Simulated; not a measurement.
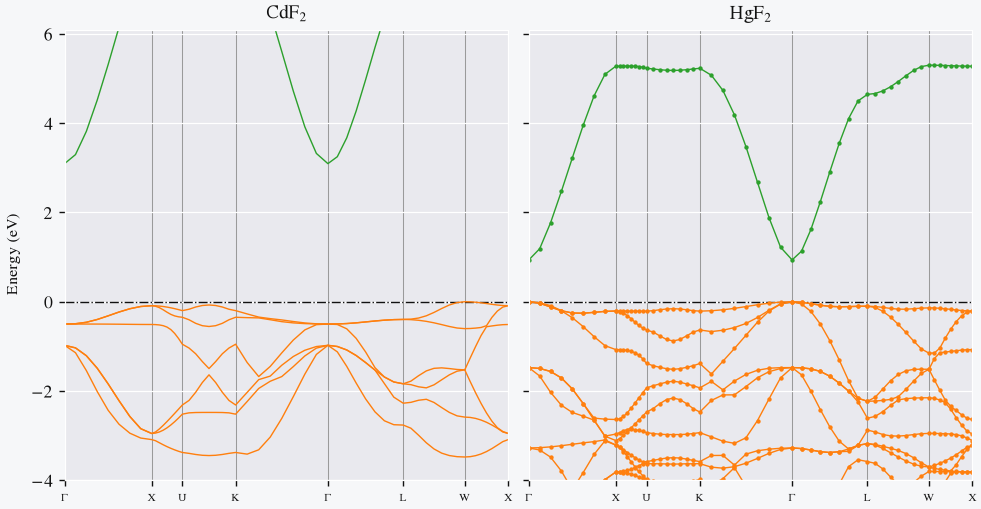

Band structures of two compounds with space group Fm-3m and 3 atoms in the cell that differ in one element, each in its own cell. Zero is the valence-band top, or the Fermi level for a metal. DFT, PBE, all-electron LAPW, scalar-relativistic, no spin polarisation.

**What does putting Hg in place of Cd do to the gap?**

Gaps along the path: CdF$_{2}$ 3.09 eV (indirect), at 13.0 Å³ per atom; HgF$_{2}$ 0.94 eV (direct), at 14.2 Å³ per atom. Going from Cd to the heavier Hg narrows the gap by 2.16 eV.

Spin-orbit coupling is left out, which matters for Hg.

Timing: of two timed runs behind this (inputs of 3 atoms), the shorter took 20 s of wall time and the longer 27 s, on one thread (processor not recorded). The program was a development build.
